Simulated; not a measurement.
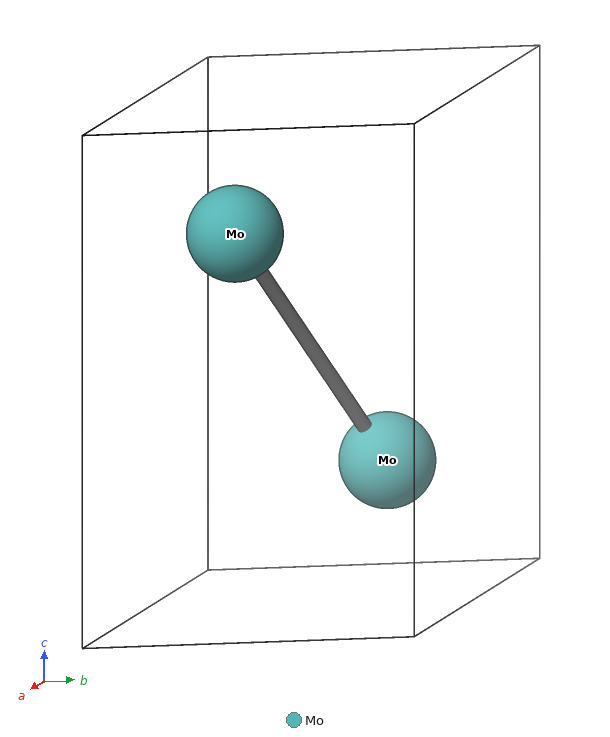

Ball-and-stick drawing of the structure, looking slightly off an axis. One conventional unit cell is outlined, and atoms on its boundary appear in each equivalent place.

Edges and angles: a = 2.77 Å, b = 2.77 Å, c = 4.39 Å, α = 90.00°, β = 90.00°, γ = 120.00°.

Bond cut-offs: Mo–Mo up to 3.04 Å (cut-off distances).

Q: How many atoms belong to the cell?

A: 2 (molybdenum), counting shared atoms by their share.

Q: What space-group symmetry does the structure have?

A: P6_3/mmc (No. 194), with Mo on 2c.

Q: In how many dimensions do the bonds extend?

A: The bonds build a three-dimensional framework.

Starting structure: a structure as deposited in the Crystallography Open Database, with elements exchanged, so it need not be a known form of the compound. The cell was then strained or its atoms displaced on purpose. An electronic-structure calculation with the program was run on it.

At this level of theory the cell isn't at rest (compressed, at 25 GPa), so its distances can differ from those at equilibrium, the more so the softer the solid.

Run time: the PBE single point behind this (2 atoms in its input) took 8.4 s of wall time on one thread (processor not recorded). The command was `dft run input.yaml --threads 1 --pin off --max-ram 1331MiB --backend cpu --events-out ev --progress --plain --runs-dir out`. The program was a development build.
